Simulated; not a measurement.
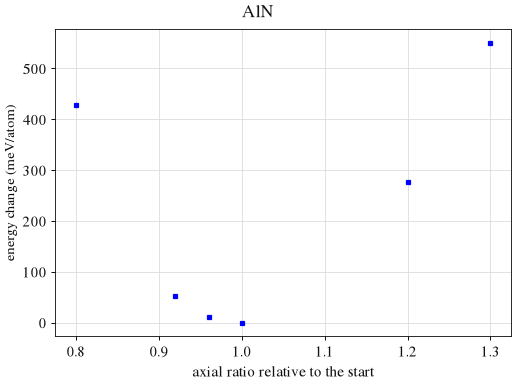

Plotted: energy change against relative axial ratio for AlN, space group P6_3mc (No. 186).

Starting cell:
```yaml
crystal:
  lattice:
    - [3.11100, 0.00000, 0.00000]
    - [-1.55550, 2.69421, 0.00000]
    - [0.00000, 0.00000, 4.97800]
  atoms:
    - { symbol: Al, position: [0.33333, 0.66667, 0.00000] }
    - { symbol: Al, position: [0.66667, 0.33333, 0.50000] }
    - { symbol: N, position: [0.33333, 0.66667, 0.38500] }
    - { symbol: N, position: [0.66667, 0.33333, 0.88500] }
```

How it was computed, with an electronic-structure code: deformation of a crystal at fixed volume, lengths along the axis scaled against those across it, fractional coordinates fixed, by plane-wave density functional theory with PAW datasets, free energies less that of the undisturbed cell; scalar-relativistic. Level: PBEsol, no spin polarisation.

```csv
setting,value
wave cutoff,420 eV
k mesh,12×12×6
occupations,Gaussian
smearing width,0.05 eV
k shift,"(0, 0, 0) (mesh steps)"
start,as given
path,axial
axis direction,"(0, 0, 1) (Cartesian unit vector)"
```

The points at relative axial ratio 0.85, 1.05 and 1.10 are left out of the plot. What values does the calculation give there?

| axial ratio relative to the start | energy change (meV/atom) |
| --- | --- |
| 0.85 | 218 |
| 1.05 | 24 |
| 1.10 | 81 |

Caveats: reference crystal is not relaxed; the atomic fractions, and in a volume scan the shape, are frozen while scaling, which makes layered, chain and framework solids too stiff.

Cost: 9 of the runs behind this (PBEsol single point; inputs of 4 atoms) took 3.1 to 5.4 s of wall time each (median 3.6 s), on one thread of Arm Neoverse V2. Launch command: `dft run input.yaml --threads 1 --pin off --max-ram 2560MiB --backend cpu --events-out ev --progress --plain --runs-dir out`. The hosts were shared, and the program was a development build.
